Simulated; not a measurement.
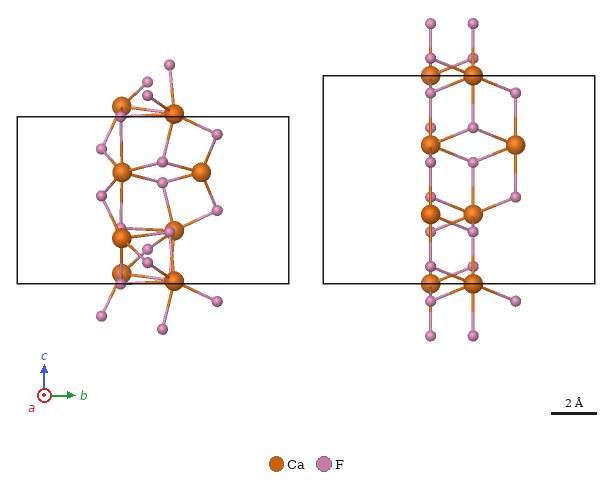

Two geometries of a wire of composition CaF$_{2}$, drawn at one scale. One is the start of a relaxation, the other its converged end. A ball-and-stick model of the cell of the calculation, with the vacuum cut short, seen along the a axis.

All numbers below come from DFT PBEsol, scalar-relativistic, plane waves, PAW. Set-up: plane-wave cutoff 420 eV; k-point mesh 1 × 1 × 4; occupations gaussian; smearing width 0.05 eV; no spin polarisation; cell relaxed at fixed a, b, alpha, beta, gamma; force threshold 0.02 eV/Å; at most 45 steps.

**Which one is relaxed?**

The left one is the relaxed one. Case: wire along [1 1 1], 18 atoms a period. The largest moves relative to the centre of the atoms, 1.35 Å, are those of F atoms. Largest moves by element: F 1.35 Å, Ca 0.77 Å. Along the periodic axis the drawn cell goes c 9.389 → 7.540 Å (−19.7 %). Near-neighbour distances that change, for instance: Ca–F 4.495 → 2.282 Å, Ca–Ca 3.833 → 3.062 Å, Ca–Ca 3.833 → 3.236 Å, Ca–Ca 3.833 → 3.383 Å. New bonds form, among them: Ca–F (4.49 → 2.28 Å). Among the angles between lasting bonds that change: F–Ca–F 180.0° → 129.0°, F–Ca–F 180.0° → 134.1°, F–Ca–F 180.0° → 140.8°. The energy falls by 4.362 eV per cell of the calculation in 22 accepted moves (25 points after the start). The largest force component goes from 2.5 to 0.0071 eV/Å. The SCF was repeated 3 times at an unchanged geometry on a basis and grid sized afresh for the cell, which shifted the energy by 43.8 meV per cell of the calculation at most. The run took 5.2 min on 4 threads of Arm Neoverse V2 (shared host), peak memory 2 GiB.
